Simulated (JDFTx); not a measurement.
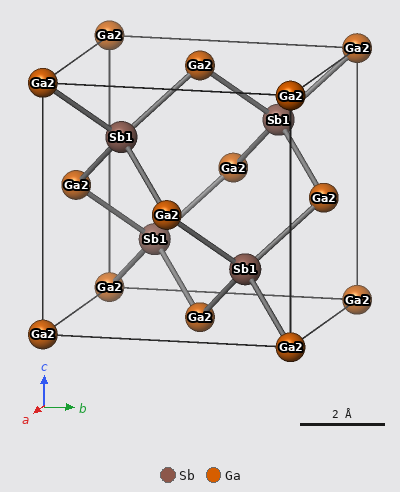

Fig. 1: The starting structure (ball-and-stick view of the cell 4 times as large as that of the calculation, set on its symmetry axes, seen slightly off an axis; atoms are numbered from 1 in the order of the input).

Geometry relaxation of GaSb (part 1 of 2)

System: GaSb (F-43m, 2 atoms in the cell).
Method: Kohn-Sham DFT of a periodic cell, PBEsol, PseudoDojo-SR-PBEsol-0.4.1-standard, no spin polarisation (JDFTx 1.7.0 (patched build)).

The structure derives from an entry of the Crystallography Open Database.

### Input
```
lattice Face-Centered Cubic 11.5613444305
coords-type Lattice
ion Sb     0.7500000000     0.7500000000     0.7500000000 1
ion Ga     0.0000000000     0.0000000000     0.0000000000 1

ion-species pseudo/Sb.upf
ion-species pseudo/Ga.upf
elec-cutoff 40 320
elec-ex-corr gga-PBEsol
kpoint-folding 5 5 5
elec-smearing Fermi 0.0018374661
elec-n-bands 21
electronic-SCF nIterations 100 energyDiffThreshold 1e-10
electronic-minimize nIterations 30 energyDiffThreshold 1e-7
forces-output-coords Cartesian
lattice-minimize nIterations 30 energyDiffThreshold 1e-7

dump-name run.$VAR
dump End Ecomponents EigStats BandEigs Kpoints Forces Stress ElecDensity Dtot KEdensity
```

Hardware: 1 thread of AMD EPYC (Zen 5), 16 GiB of memory available, shared host.

Launched with:
```bash
jdftx -c 1 -i GaSb.in -o GaSb.out
```

### Log
```
*************** JDFTx 1.7.0 (patched build) ***************

Input parsed successfully to the following command list (including defaults):
[... the input with its defaults ...]

---------- Setting up symmetries ----------

Found 48 point-group symmetries of the bravais lattice
Found 24 space-group symmetries with basis
Applied RMS atom displacement 0 bohrs to make symmetries exact.

---------- Initializing the Grid ----------
R =
[            0      5.78067      5.78067  ]
[      5.78067            0      5.78067  ]
[      5.78067      5.78067            0  ]
unit cell volume = 386.336
G =
[  -0.543465   0.543465   0.543465  ]
[   0.543465  -0.543465   0.543465  ]
[   0.543465   0.543465  -0.543465  ]
Minimum fftbox size, Smin = [  68  68  68  ]
Chosen fftbox size, S = [  70  70  70  ]

---------- Initializing tighter grid for wavefunction operations ----------
R =
[            0      5.78067      5.78067  ]
[      5.78067            0      5.78067  ]
[      5.78067      5.78067            0  ]
unit cell volume = 386.336
G =
[  -0.543465   0.543465   0.543465  ]
[   0.543465  -0.543465   0.543465  ]
[   0.543465   0.543465  -0.543465  ]
Minimum fftbox size, Smin = [  48  48  48  ]
Chosen fftbox size, S = [  48  48  48  ]

---------- Exchange Correlation functional ----------
Initalized PBEsol GGA exchange.
Initalized PBEsol GGA correlation.

---------- Setting up pseudopotentials ----------
Width of ionic core gaussian charges (only for fluid interactions / plotting) set to 0

Reading pseudopotential file 'pseudo/Sb.upf':
  'Sb' pseudopotential, 'PBESOL' functional
  Generated using ONCVPSP code by D. R. Hamann
  15 valence electrons, 3 orbitals, 6 projectors, 1001 radial grid points, with lMax = 2
    4D    l: 2   occupation: 10.0   eigenvalue: -1.229265
    5S    l: 0   occupation:  2.0   eigenvalue: -0.473197
    5P    l: 1   occupation:  3.0   eigenvalue: -0.178030
  Core radius for overlap checks: 2.05 bohrs.

Reading pseudopotential file 'pseudo/Ga.upf':
  'Ga' pseudopotential, 'PBESOL' functional
  Generated using ONCVPSP code by D. R. Hamann
  13 valence electrons, 3 orbitals, 6 projectors, 1001 radial grid points, with lMax = 2
    3D    l: 2   occupation: 10.0   eigenvalue: -0.704192
    4S    l: 0   occupation:  2.0   eigenvalue: -0.329374
    4P    l: 1   occupation:  1.0   eigenvalue: -0.094479
  Core radius for overlap checks: 1.84 bohrs.

Initialized 2 species with 2 total atoms.

Folded 1 k-points by 5x5x5 to 125 k-points.

---------- Setting up k-points, bands, fillings ----------
Adding inversion symmetry to k-mesh for non-inversion-symmetric unit cell.
Reduced to 10 k-points under symmetry.
Computing the number of bands and number of electrons
Calculating initial fillings.
nElectrons:  28.000000   nBands: 21   nStates: 10

----- Setting up reduced wavefunction bases (one per k-point) -----
average nbasis = 4665.496 , ideal nbasis = 4668.195

---------- Setting up ewald sum ----------
Optimum gaussian width for ewald sums = 2.625481 bohr.
Real space sum over 1331 unit cells with max indices [  5  5  5  ]
Reciprocal space sum over 2197 terms with max indices [  6  6  6  ]

---------- Allocating electronic variables ----------
Initializing wave functions:  linear combination of atomic orbitals
Note: number of bands (21) exceeds available atomic orbitals (18)
Sb pseudo-atom occupations:   s ( 2 )  p ( 3 )  d ( 10 )
Ga pseudo-atom occupations:   s ( 2 )  p ( 1 )  d ( 10 )
	FillingsUpdate:  mu: +0.305224009  nElectrons: 28.000000
LCAOMinimize: Iter:   0  F: -147.4602822363201255  |grad|_K:  8.516e-04  alpha:  1.000e+00
	FillingsUpdate:  mu: +0.303874194  nElectrons: 28.000000
LCAOMinimize: Iter:   1  F: -147.4610979799052757  |grad|_K:  6.297e-05  alpha:  5.065e-01  linmin: -4.999e-03  cgtest:  2.470e-02
	FillingsUpdate:  mu: +0.304079054  nElectrons: 28.000000
LCAOMinimize: Iter:   2  F: -147.4611057322480008  |grad|_K:  3.356e-06  alpha:  8.827e-01  linmin: -1.475e-02  cgtest:  1.217e-01
LCAOMinimize: Encountered beta<0, resetting CG.
	FillingsUpdate:  mu: +0.304071321  nElectrons: 28.000000
LCAOMinimize: Iter:   3  F: -147.4611057515299422  |grad|_K:  1.145e-06  alpha:  7.765e-01  linmin:  1.203e-06  cgtest:  7.296e-05
	FillingsUpdate:  mu: +0.304072245  nElectrons: 28.000000
LCAOMinimize: Iter:   4  F: -147.4611057533642224  |grad|_K:  4.485e-08  alpha:  6.345e-01  linmin: -5.085e-04  cgtest:  3.406e-03
LCAOMinimize: Converged (|Delta F|<1.000000e-06 for 2 iters).

--------- Lattice Minimization ---------

-------- Electronic minimization -----------
Will mix electronic density at each iteration.
	FillingsUpdate:  mu: +0.304072245  nElectrons: 28.000000
	FillingsUpdate:  mu: +0.294888042  nElectrons: 28.000000
SCF: Cycle:  0   F: -147.496394010508311   dF: -3.529e-02   |Residual|: 4.347e-02   |deigs|: 1.405e-01
	FillingsUpdate:  mu: +0.297644283  nElectrons: 28.000000
SCF: Cycle:  1   F: -147.497146605681309   dF: -7.526e-04   |Residual|: 2.411e-02   |deigs|: 6.662e-03
	FillingsUpdate:  mu: +0.301951260  nElectrons: 28.000000
SCF: Cycle:  2   F: -147.497353504649794   dF: -2.069e-04   |Residual|: 4.097e-03   |deigs|: 4.093e-03
	FillingsUpdate:  mu: +0.302570457  nElectrons: 28.000000
SCF: Cycle:  3   F: -147.497364230687225   dF: -1.073e-05   |Residual|: 1.487e-03   |deigs|: 1.228e-03
	FillingsUpdate:  mu: +0.302998344  nElectrons: 28.000000
SCF: Cycle:  4   F: -147.497366154706469   dF: -1.924e-06   |Residual|: 6.492e-04   |deigs|: 5.305e-04
	FillingsUpdate:  mu: +0.303004117  nElectrons: 28.000000
SCF: Cycle:  5   F: -147.497366472328338   dF: -3.176e-07   |Residual|: 1.262e-04   |deigs|: 1.808e-04
	FillingsUpdate:  mu: +0.303033357  nElectrons: 28.000000
SCF: Cycle:  6   F: -147.497366552167165   dF: -7.984e-08   |Residual|: 4.557e-05   |deigs|: 1.373e-04
	FillingsUpdate:  mu: +0.303036250  nElectrons: 28.000000
SCF: Cycle:  7   F: -147.497366573385193   dF: -2.122e-08   |Residual|: 2.630e-05   |deigs|: 8.527e-05
	FillingsUpdate:  mu: +0.303034816  nElectrons: 28.000000
SCF: Cycle:  8   F: -147.497366581877031   dF: -8.492e-09   |Residual|: 1.403e-05   |deigs|: 1.219e-04
	FillingsUpdate:  mu: +0.303034120  nElectrons: 28.000000
SCF: Cycle:  9   F: -147.497366584376692   dF: -2.500e-09   |Residual|: 8.286e-06   |deigs|: 2.342e-05
	FillingsUpdate:  mu: +0.303034475  nElectrons: 28.000000
SCF: Cycle: 10   F: -147.497366585770777   dF: -1.394e-09   |Residual|: 2.878e-06   |deigs|: 2.926e-05
	FillingsUpdate:  mu: +0.303034021  nElectrons: 28.000000
SCF: Cycle: 11   F: -147.497366586069859   dF: -2.991e-10   |Residual|: 1.367e-06   |deigs|: 1.541e-05
	FillingsUpdate:  mu: +0.303033966  nElectrons: 28.000000
SCF: Cycle: 12   F: -147.497366586275149   dF: -2.053e-10   |Residual|: 6.707e-07   |deigs|: 3.751e-05
	FillingsUpdate:  mu: +0.303033957  nElectrons: 28.000000
SCF: Cycle: 13   F: -147.497366586313319   dF: -3.817e-11   |Residual|: 3.550e-07   |deigs|: 1.862e-05
	FillingsUpdate:  mu: +0.303033965  nElectrons: 28.000000
SCF: Cycle: 14   F: -147.497366586341883   dF: -2.856e-11   |Residual|: 1.892e-07   |deigs|: 2.768e-05
SCF: Converged (|Delta E|<1.000000e-10 for 2 iters).

Setting wave functions to eigenvectors of Hamiltonian
# Lattice vectors:
R =
[            0      5.78067      5.78067  ]
[      5.78067            0      5.78067  ]
[      5.78067      5.78067            0  ]
unit cell volume = 386.336

# Strain tensor in Cartesian coordinates:
[            0            0            0  ]
[            0            0            0  ]
[            0            0            0  ]

# Stress tensor in Cartesian coordinates [Eh/a0^3]:
[ -1.83586e-06            0            0  ]
[            0 -1.83586e-06            0  ]
[            0            0 -1.83586e-06  ]

# Ionic positions in lattice coordinates:
ion Sb   0.750000000000000   0.750000000000000   0.750000000000000 1
ion Ga   0.000000000000000   0.000000000000000   0.000000000000000 1

# Forces in Cartesian coordinates:
force Sb  -0.000000000000000   0.000000000000000  -0.000000000000000 1
force Ga   0.000000000000000  -0.000000000000000   0.000000000000000 1

# Energy components:
   Eewald =      -91.6498378822244035
       EH =       50.4395339133528822
     Eloc =     -141.2873177666566846
      Enl =      -57.1648700808605170
      Exc =      -43.2116142070515181
 Exc_core =       19.6433504222090427
       KE =      115.7334561351541282
-------------------------------------
     Etot =     -147.4972994660770382
       TS =        0.0000671202648494
-------------------------------------
        F =     -147.4973665863418830

LatticeMinimize: Iter:   0  F: -147.497366586341883  |grad|_K:  1.687e-04

#--- Lowdin population analysis ---
# oxidation-state Sb +0.286
# oxidation-state Ga -0.250

-------- Electronic minimization -----------
Will mix electronic density at each iteration.
	FillingsUpdate:  mu: +0.303033965  nElectrons: 28.000000
	FillingsUpdate:  mu: +0.303010759  nElectrons: 28.000000
SCF: Cycle:  0   F: -147.497366612391943   dF: -4.337e-10   |Residual|: 3.066e-06   |deigs|: 1.193e-05
	FillingsUpdate:  mu: +0.303011111  nElectrons: 28.000000
SCF: Cycle:  1   F: -147.497366614286733   dF: -1.895e-09   |Residual|: 3.155e-06   |deigs|: 1.994e-05
	FillingsUpdate:  mu: +0.303011187  nElectrons: 28.000000
SCF: Cycle:  2   F: -147.497366614290684   dF: -3.951e-12   |Residual|: 2.882e-06   |deigs|: 9.661e-06
	FillingsUpdate:  mu: +0.303011703  nElectrons: 28.000000
SCF: Cycle:  3   F: -147.497366614301967   dF: -1.128e-11   |Residual|: 1.356e-06   |deigs|: 1.508e-05
SCF: Converged (|Delta E|<1.000000e-10 for 2 iters).

Setting wave functions to eigenvectors of Hamiltonian
LatticeMinimize: 	Wolfe criterion not satisfied: alpha: 1  (E-E0)/|gdotd0|: -0.982765  gdotd/gdotd0: 0.95941 (taking cubic step)

-------- Electronic minimization -----------
Will mix electronic density at each iteration.
	FillingsUpdate:  mu: +0.303011703  nElectrons: 28.000000
	FillingsUpdate:  mu: +0.302965547  nElectrons: 28.000000
SCF: Cycle:  0   F: -147.497366663291302   dF: -5.552e-09   |Residual|: 6.627e-06   |deigs|: 4.212e-06
	FillingsUpdate:  mu: +0.302966325  nElectrons: 28.000000
SCF: Cycle:  1   F: -147.497366667008890   dF: -3.718e-09   |Residual|: 6.252e-06   |deigs|: 7.525e-06
	FillingsUpdate:  mu: +0.302966882  nElectrons: 28.000000
SCF: Cycle:  2   F: -147.497366667047316   dF: -3.843e-11   |Residual|: 3.236e-06   |deigs|: 3.542e-06
	FillingsUpdate:  mu: +0.302967677  nElectrons: 28.000000
SCF: Cycle:  3   F: -147.497366667064114   dF: -1.680e-11   |Residual|: 2.427e-06   |deigs|: 3.473e-06
SCF: Converged (|Delta E|<1.000000e-10 for 2 iters).

Setting wave functions to eigenvectors of Hamiltonian
LatticeMinimize: 	Wolfe criterion not satisfied: alpha: 3  (E-E0)/|gdotd0|: -2.83729  gdotd/gdotd0: 0.911764 (taking cubic step)

-------- Electronic minimization -----------
Will mix electronic density at each iteration.
	FillingsUpdate:  mu: +0.302967677  nElectrons: 28.000000
	FillingsUpdate:  mu: +0.302874964  nElectrons: 28.000000
SCF: Cycle:  0   F: -147.497366747053036   dF: -2.438e-08   |Residual|: 1.447e-05   |deigs|: 1.614e-06
	FillingsUpdate:  mu: +0.302876641  nElectrons: 28.000000
SCF: Cycle:  1   F: -147.497366759771751   dF: -1.272e-08   |Residual|: 1.253e-05   |deigs|: 4.681e-06
	FillingsUpdate:  mu: +0.302878489  nElectrons: 28.000000
SCF: Cycle:  2   F: -147.497366760020583   dF: -2.488e-10   |Residual|: 2.995e-06   |deigs|: 5.138e-06
	FillingsUpdate:  mu: +0.302879375  nElectrons: 28.000000
SCF: Cycle:  3   F: -147.497366760053779   dF: -3.320e-11   |Residual|: 3.722e-06   |deigs|: 2.505e-06
	FillingsUpdate:  mu: +0.302879391  nElectrons: 28.000000
SCF: Cycle:  4   F: -147.497366760059833   dF: -6.054e-12   |Residual|: 2.947e-06   |deigs|: 1.140e-06
SCF: Converged (|Delta E|<1.000000e-10 for 2 iters).

Setting wave functions to eigenvectors of Hamiltonian
# Lattice vectors:
R =
[            0      5.78121      5.78121  ]
[      5.78121            0      5.78121  ]
[      5.78121      5.78121            0  ]
unit cell volume = 386.444

# Strain tensor in Cartesian coordinates:
[  9.35991e-05            0            0  ]
[            0  9.35991e-05            0  ]
[            0            0  9.35991e-05  ]

# Stress tensor in Cartesian coordinates [Eh/a0^3]:
[ -1.40597e-06            0            0  ]
[            0 -1.40597e-06            0  ]
[            0            0 -1.40597e-06  ]

# Ionic positions in lattice coordinates:
ion Sb   0.750000000000000   0.750000000000000   0.750000000000000 1
ion Ga   0.000000000000000  -0.000000000000000  -0.000000000000000 1

# Forces in Cartesian coordinates:
force Sb  -0.000000000000000   0.000000000000000   0.000000000000000 1
force Ga   0.000000000000000   0.000000000000000  -0.000000000000000 1

# Energy components:
   Eewald =      -91.6412603406397466
       EH =       50.4447824926194457
     Eloc =     -141.3010077955333657
      Enl =      -57.1650384885144405
      Exc =      -43.2114777552733713
 Exc_core =       19.6433504292235988
       KE =      115.7333517473867630
-------------------------------------
     Etot =     -147.4972997107311414
       TS =        0.0000670493286782
-------------------------------------
        F =     -147.4973667600598333

LatticeMinimize: Iter:   1  F: -147.497366760059833  |grad|_K:  1.292e-04  alpha:  7.000e+00  linmin: -1.000e+00

#--- Lowdin population analysis ---
# oxidation-state Sb +0.286
# oxidation-state Ga -0.250
```
